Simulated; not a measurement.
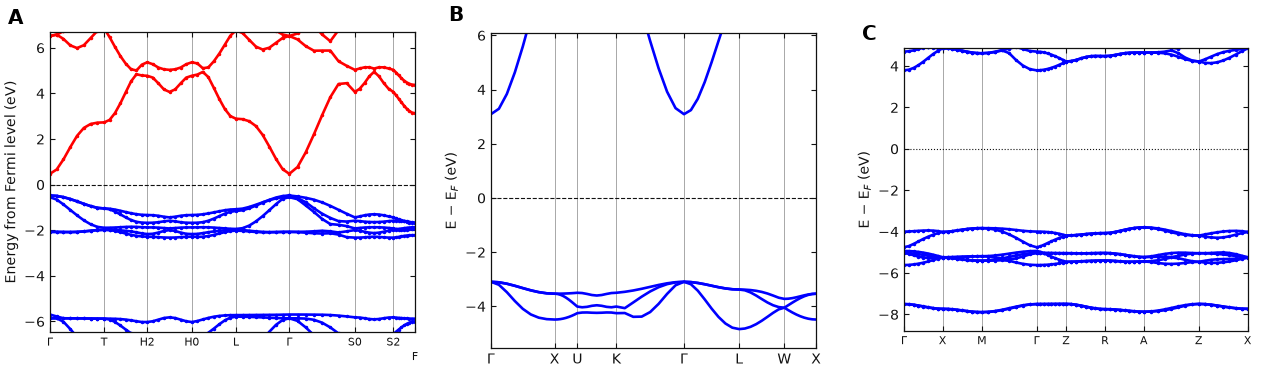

Three computed band structures (energies from the Fermi level, put mid-gap where there is a gap).

**Match each plot to its system.**
1. CuCl, space group R3m, 2 atoms in the cell; r2SCAN, the program
2. NaF, space group Fm-3m, 2 atoms in the cell; LDA, the program
3. N, space group P4_2/mnm (No. 136), 4 atoms in the cell; r2SCAN, the program

A is 1 (CuCl: gap 0.9 eV, path Γ–T–H2–H0–L–Γ–S0–S2–F); B is 2 (NaF: gap 6.2 eV, path Γ–X–U–K–Γ–L–W–X); C is 3 (N: gap 7.6 eV, path Γ–X–M–Γ–Z–R–A–Z–X).

Cost: 3 timed runs behind this (inputs of 2 to 4 atoms) took 7.3 to 74 s of wall time each, on one thread (processor not recorded). The program was a development build.
